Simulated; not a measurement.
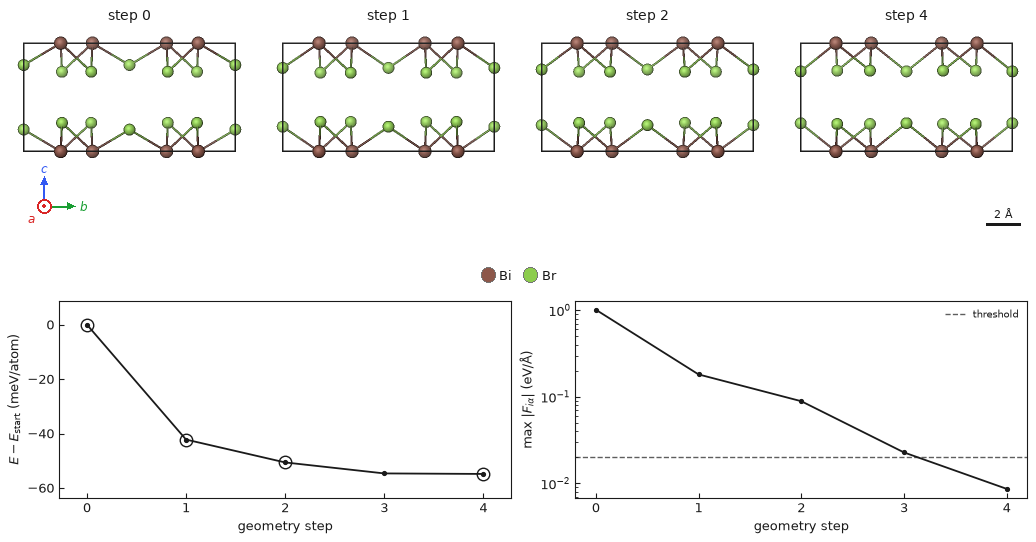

Frames of a relaxation of a crystal of BiBr3 (set up in C2/m), marked on the history of the run. A ball-and-stick model of the conventional cell (2 times the calculation's cell), seen along the a axis. Lengths and directions refer to the drawn axes.

Theory: DFT, r2SCAN, plane-wave PAW, default files, scalar-relativistic.

The input:
```yaml
crystal:
  lattice:
    - [3.6245, -6.264, 0.0]
    - [3.6245, 6.264, 0.0]
    - [-2.41871, 0.0, 6.4077]
  atoms:
    - { symbol: Bi, position: [0.825, 0.175, 0.0] }
    - { symbol: Bi, position: [0.175, 0.825, 0.0] }
    - { symbol: Br, position: [0.224, 0.224, 0.202] }
    - { symbol: Br, position: [0.776, 0.776, 0.798] }
    - { symbol: Br, position: [0.6, 0.962, 0.264] }
    - { symbol: Br, position: [0.038, 0.4, 0.736] }
    - { symbol: Br, position: [0.4, 0.038, 0.736] }
    - { symbol: Br, position: [0.962, 0.6, 0.264] }
kpoints:
  mp_grid: { grid: [6, 6, 5] }
scf:
  occupations: { method: fermi_dirac, width: 0.01 }
hamiltonian:
  xc: r2scan
  pseudopotentials: { kind: paw }
output:
  forces: true
  stress: true
  populations: true
  efg:
    quadrupole_moments_barn: { Bi: -0.516, Br: 0.2579 }
    contact_densities: true
  write_density: true
  write_potential: true
  elf: true
  volumetric_format: npy
relax:
  f_tol: 0.02
  max_steps: 60
```

Command:
```bash
dft run input.yaml --threads 1 --pin off --max-ram 3072MiB --backend cpu --events-out ev --progress --plain --runs-dir out
```

**Describe the path.**

Over 4 geometry steps the energy falls by 54.9 meV per atom. The largest force component goes from 1 to 0.0087 eV/Å. The largest moves, 0.38 Å, are those of Br3 and Br4. Br4 goes roughly along [−1 0 −3]. Largest moves by element: Br 0.38 Å, Bi 0.11 Å. The lattice vectors keep their values. Some distances before and after: Bi1–Br3 2.788 → 2.884 Å, Bi1–Br5 2.797 → 2.880 Å, Bi1–Br7 2.841 → 2.876 Å. Bond angles that change, for instance: Br3–Bi1–Br4 76.3° → 87.4°, Bi1–Br4–Bi2 103.7° → 92.6°, Br7–Bi1–Br8 101.2° → 90.9°. The space group stays C2/m (No. 12). Cost: 7.5 min on 1 thread of Arm Neoverse V2, on a shared host, peak memory 1.7 GiB. From step 0 to 1: Br atoms move most (0.19 Å), energy −42.2 meV per atom. From step 1 to 2: Br atoms move most (0.10 Å), energy −8.4 meV per atom. From step 2 to 4: Br atoms move most (0.18 Å), energy −4.2 meV per atom.

```json
{"step": "0", "E − E(0), meV/atom": "0.00", "largest force component, eV/Å": "1.0154"}
{"step": "1", "E − E(0), meV/atom": "-42.23", "largest force component, eV/Å": "0.1817"}
{"step": "2", "E − E(0), meV/atom": "-50.63", "largest force component, eV/Å": "0.0891"}
{"step": "3", "E − E(0), meV/atom": "-54.67", "largest force component, eV/Å": "0.0228"}
{"step": "4", "E − E(0), meV/atom": "-54.86", "largest force component, eV/Å": "0.0087"}
```
